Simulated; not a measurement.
NbC: single-point calculation

- system: NbC (2 atoms in the cell)
- method: DFT PBE, scalar-relativistic, plane waves, PAW, no spin polarisation

The structure derives from an entry of the Crystallography Open Database. Figures and captions count atoms from 1; the log counts them from 0 in places.

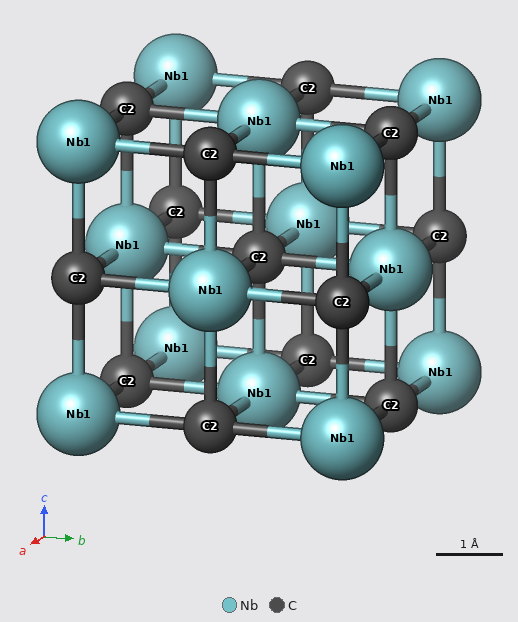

Figure 1. The structure as given in the input (ball-and-stick view of the cell 4 times as large as that of the calculation, set on its symmetry axes, seen slightly off an axis; atoms are numbered from 1 in the order of the input).

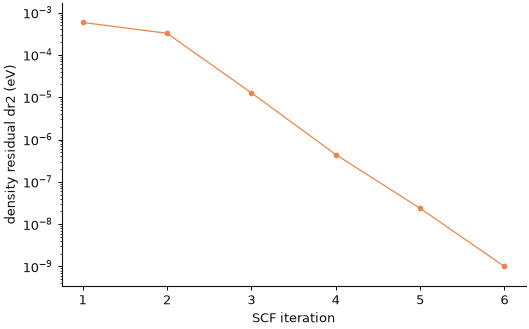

Figure 2. Convergence of the self-consistent field: density residual dr2 against the SCF iteration. The residual falls at every step.

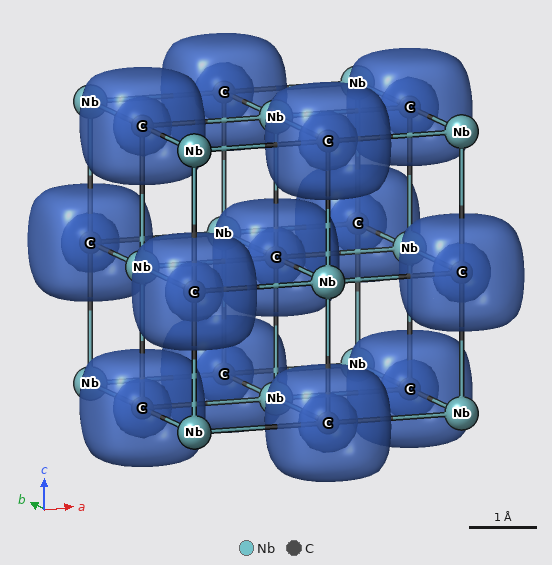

Figure 3. Isosurface of the electron localisation function at 0.6 (blue), seen slightly off an axis. Core shells and regions of very low density are left out. Sticks mark near contacts. The outline is the cell set on symmetry axes. Profiles from the grid: Nb–C (2.16 Å): the ELF peaks at about 0.75 in the valence shell of C, 0.6 Å from its nucleus, and drops to about 0.25 between the two atoms (a polar contact without a shared pair, in a metal). The fields are those of the smooth PAW valence density.

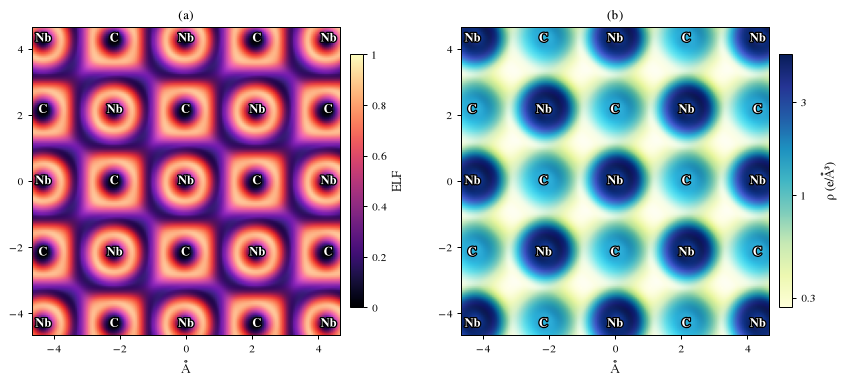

Figure 4. (a) ELF; (b) valence charge density (pseudo) on the (010) plane of the conventional cell. The plane passes through Nb and C nuclei. Nb–C (2.16 Å): ρ at the midpoint is about 0.65 e/Å³; the ELF peaks at about 0.75 in the valence shell of C, 0.6 Å from its nucleus, and drops to about 0.25 between the two atoms (a polar contact without a shared pair, in a metal). Away from the nuclei the density in this plane falls to 0.27 e/Å³ at its lowest. The strong features right at Nb lie inside the PAW spheres (semicore, d or f shells) and say nothing about bonding.

These pictures come from the run below.

**The input**
```yaml
crystal:
  lattice:
    - [0.0, 2.1574343044, 2.1574343044]
    - [2.1574343044, 0.0, 2.1574343044]
    - [2.1574343044, 2.1574343044, 0.0]
  atoms:
    - { symbol: Nb, position: [0.0, 0.0, 0.0] }
    - { symbol: C, position: [0.5, 0.5, 0.5] }
basis:
  ecutwfc: 420
  fft_grid_basis: typed
kpoints:
  mp_grid: { grid: [14, 14, 14] }
hamiltonian:
  xc: pbe
scf:
  occupations: { method: gaussian, width: 0.05 }
output:
  forces: true
  stress: true
  eigenvalues: true
  bader: true
  write_density: true
  volumetric_format: npy
  elf: true
```

Run as:
```bash
dft run input.yaml --threads 1 --pin off --max-ram 2560MiB --backend cpu --events-out ev --progress --plain --runs-dir out
```

**What the program printed**
```
Engine: dft, aarch64-unknown-linux-gnu
Pseudopotentials: kind: paw
Pseudopotential: Nb, paw, valence charge 13, recommended cutoff 420 eV (normal), Nb.paw
Pseudopotential: C, paw, valence charge 4, recommended cutoff 420 eV (normal), C.paw
Functional definition: PBE
  parameter kappa = 0.804
  parameter beta = 0.06672455060314922
  exchange = pbe_x(kappa = kappa, mu = beta*pi^2/3)
  correlation = pbe_c(beta = beta)
Crystal: 2 atoms, lattice volume = 20.084 Å³
Basis set: ecut = 420 eV, 387 PW (Γ), exchange–correlation on 48×48×48 points (8 copies of the dense FFT grid, shifted against one another)
Bands: 13, of which v1, the nominal top of the filled ones, is band 9 counted from 1 (8 counted from 0)
Symmetry: 48 space group operations
Space group: Fm-3m (ITA 225), of the structure as read, at distance tolerance 2.7e-5 Å
k-points: 104 of 2744
Non-local potential: Nb, projectors of the file, l = 0: 3, l = 1: 2, l = 2: 2, l = 3: 1
Non-local potential: C, projectors of the file, l = 0: 2, l = 1: 2, l = 2: 1
PAW form: soft (Blöchl's): semilocal exchange-correlation on the pseudo side does not see the compensation charge
PAW one-centre angular grid: Nb, 590 points (default); XC on 64 Gauss nodes
PAW one-centre angular grid: C, 110 points (default); XC on 64 Gauss nodes
Initial density: superposition of atomic densities (neutral atoms: chi_scale 0, normalization atom), corrected by the library's trained network
Initial wavefunctions: pseudopotential atomic-orbital guess
Functional: x = pbe(κ = 0.804, μ = 0.2195149727645171), c = pbe(β = 0.06672455060314922)
SCF iter   1: F=—  HF=-4804.006382 eV  |F-HF|=—  |Δ(HF+E_count)|=         —  Δρ=2.14e-3  dr2=5.85e-4  ethr=1.77e-3  ⟨swp⟩=5.1  Hψ=7202  notcnv=0
preconditioner: auto → none  [metal: Δε(μ)=0.048 eV  Ē_g=10.315 eV  σ=0.050 eV  W_gap=0.43  n_scr=8 (ndim 8)  ℏωp=24.9 eV  f_vac=0.000  D(μ)=1.17/eV (n_scr^D=14)  sad-step TF]
SCF iter   2: F=—  HF=-4804.006240 eV  |F-HF|=—  |Δ(HF+E_count)|=   1.41e-4  Δρ=1.43e-3  dr2=3.24e-4  ethr=3.44e-6  ⟨swp⟩=1.9  Hψ=2492  notcnv=0
SCF iter   3: F=—  HF=-4804.006266 eV  |F-HF|=—  |Δ(HF+E_count)|=   2.54e-5  Δρ=3.26e-4  dr2=1.27e-5  ethr=1.90e-6  ⟨swp⟩=2.1  Hψ=1679  notcnv=0
SCF iter   4: F=—  HF=-4804.006259 eV  |F-HF|=—  |Δ(HF+E_count)|=   6.47e-6  Δρ=8.94e-5  dr2=4.42e-7  ethr=7.47e-8  ⟨swp⟩=2.0  Hψ=2155  notcnv=0
iter 5 did not close the SCF: its close was put off for the readings that it lacked (scf_convergence_deferred on its scf_iter line)
SCF iter   5: F=-4804.006260 eV  HF=-4804.006260 eV  |F-HF|=8.35e-9  |Δ(HF+E_count)|=   6.97e-7  Δρ=1.51e-5  dr2=2.37e-8  ethr=2.60e-9  ⟨swp⟩=2.0  Hψ=2211  notcnv=0
SCF iter   6: F=-4804.006260 eV  HF=-4804.006260 eV  |F-HF|=7.32e-10  |Δ(HF+E_count)|=   2.72e-9  Δρ=2.25e-6  dr2=1.00e-9  ethr=1.40e-10  ⟨swp⟩=3.0  Hψ=4825  notcnv=0
SCF 1 converged in 6 iterations: F = -4804.006260 eV  dr2 = 1.00e-9
  greatest PAW one-centre occupation: 0.998 electrons in one spin orbital (limit 2), on the Nb atom at site 0 (counted from 0), in its partial waves of l = 0
SCF converged after 6 iterations
Free energy (F): -4804.006260 eV
Harris-Foulkes:  -4804.006260 eV  (|F-HF|=7.32e-10)
Internal energy: -4804.004793 eV  (E = F + TS)
E sigma→0 (E₀):  -4804.005526 eV
Entropy (-TS):   -0.001467 eV (-0.734 meV/atom)
Fermi energy:    21.196155 eV
--- Per-component energies (eV) ---
  E_band       = 4.521218
  E_kinetic    = 494.274948
  E_local      = -634.389245  (includes V_loc(G=0)·N_el)
  E_nonlocal   = 144.679828
  E_hartree    = 196.018835
  E_xc         = -228.163153
  E_vxc        = -278.646752  (∫ρ·V_xc dr)
  E_paw        = -3172.006864  (= ΣΔE_a)
  E_vpaw       = -113.435211  (= ΣTr[D̂ρ^β])
  E_aug_tail   = 0.000009  (compensation charges beyond the density's cutoff)
  E_ewald      = -1604.419150
  E_smearing   = -0.001467  (= −TS)
  E_closure    = 0.000000  (closes the sum)
  Σ components = -4804.006260   (vs F -4804.006260, Δ=0.00e0)
--- Forces (eV/Å), atoms counted from 1 ---
  atom   1  Nb    -0.00000000     0.00000000    -0.00000000
  atom   2  C      0.00000000    -0.00000000    -0.00000000
  max |Σ_I F_I| component: 4.47e-30 eV/Å
--- Stress (GPa, compression-positive) ---
       44.435289       0.000000      -0.000000
       -0.000000      44.435289       0.000000
       -0.000000       0.000000      44.435289
  P = ⅓ Tr σ = 44.4353 GPa (444.353 kbar)
--- Band table (eV; the first three rows and the last of 104) ---
  k-point 0: bands = ["-34.4437", "-10.0664", "-10.0664", "-10.0664", "7.1330", "19.5999", "19.5999", "19.5999", "20.7802", "20.7802", "20.7802", "21.5584", "21.5584"]
  k-point 1: bands = ["-34.4353", "-10.1325", "-10.0720", "-10.0720", "7.2856", "18.9688", "19.3243", "19.3243", "20.1466", "20.1466", "21.1600", "22.7617", "22.7617"]
  k-point 2: bands = ["-34.4116", "-10.3145", "-10.0879", "-10.0879", "7.7218", "17.8458", "18.2770", "18.2770", "20.3845", "20.3845", "21.6512", "24.4336", "24.4336"]
  k-point 103: bands = ["-34.2129", "-10.8878", "-10.7422", "-10.5073", "9.2644", "16.1660", "16.3718", "16.6132", "22.2239", "23.4429", "24.9563", "26.8882", "27.8372"]
--- Bader charges: 2 sites ---
  site symbol  charge [e]  shift [e]
     0     Nb      1.7323     0.0012
     1      C     -1.7323     0.0012
  estimated error of the sums over rays = 6.8e-4 e
```

**Results in brief**

```json
{"quantity": "outcome", "value": "converged"}
{"quantity": "space group (tolerance 0.01 Å)", "value": "Fm-3m (225)"}
{"quantity": "electrons treated", "value": "17"}
{"quantity": "free energy", "value": "−4804.0063 eV"}
{"quantity": "Fermi energy", "value": "21.196 eV"}
{"quantity": "gap on the k-point mesh", "value": "none (metallic)"}
{"quantity": "pressure", "value": "44.44 GPa"}
{"quantity": "largest force (length of the vector)", "value": "under 0.001 eV/Å"}
{"quantity": "hardware", "value": "1 thread of Arm Neoverse V1, 24 GiB of memory available, shared host"}
{"quantity": "wall time", "value": "13 s"}
{"quantity": "peak memory", "value": "0.31 GiB"}
```

The cell is under a pressure of 44 GPa at this level, so it is not at its volume of zero pressure.
